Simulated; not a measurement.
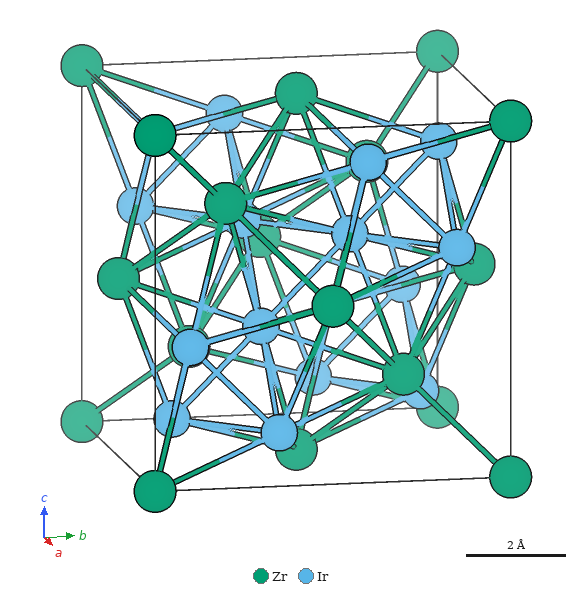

Shown here is a ball-and-stick view of the crystal, taken slightly off an axis. The parallelepiped is the conventional unit cell. Cell: a = 7.38 Å, b = 7.38 Å, c = 7.38 Å, α = 90.00°, β = 90.00°, γ = 90.00°.

The structure comes from a structure as deposited in the Crystallography Open Database. Earlier steps of the study may have refined or changed the cell and positions. It was run through an electronic-structure code as a DFT input.

> What structure is drawn here?

The solid is ZrIr2. The structure has Fd-3m (No. 227) symmetry and a face-centred cubic lattice. Prototype: cubic Laves phase (C15, MgCu₂ type). Atoms per cell: 24 (8 Zr, 16 Ir). Zr is linked to twelve Ir and four Zr (about 3.1 Å to Ir, 3.2 Å to Zr). Each Ir atom is coordinated by six Zr and six Ir (about 3.1 Å to Zr, 2.6 Å to Ir). The bonds build a three-dimensional framework.

Setup: unnamed code, DFT r2SCAN, scalar-relativistic, plane waves, PAW; a basis cut at 500 eV, k-points about 0.18 Å⁻¹ apart, Gaussian smearing of 0.1 eV, no spin polarisation.

> How large a gap does the method give, if there is one?

No gap: in this calculation bands cross the Fermi level.

> What charge does Bader's analysis assign to each element?

Zr +1.73 e; Ir -0.87 e.

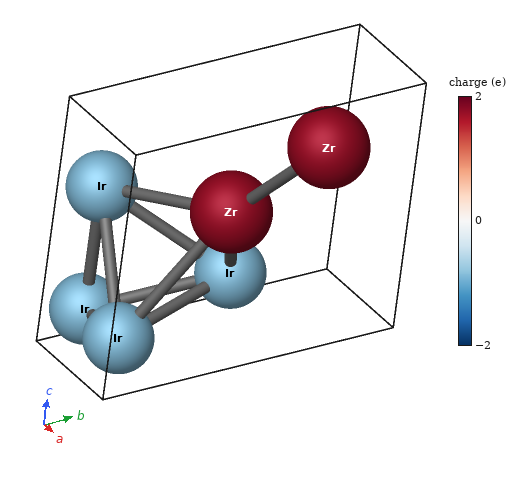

The atoms coloured by those charges. The run's cell of 6 atoms is drawn, so axes and origin can differ from the first picture.

> Are forces and stress small enough to call this relaxed?

Yes. All forces vanish to within 0.01 eV/Å. The pressure is 0.0 GPa, close to zero.

Time and hardware: the r2SCAN single point behind this (6 atoms in its input) took 2 min on one thread (processor not recorded). The command was `dft run input.yaml --threads 1 --pin off --max-ram 2560MiB --backend cpu --events-out ev --progress --plain --runs-dir out`. The program was a development build.
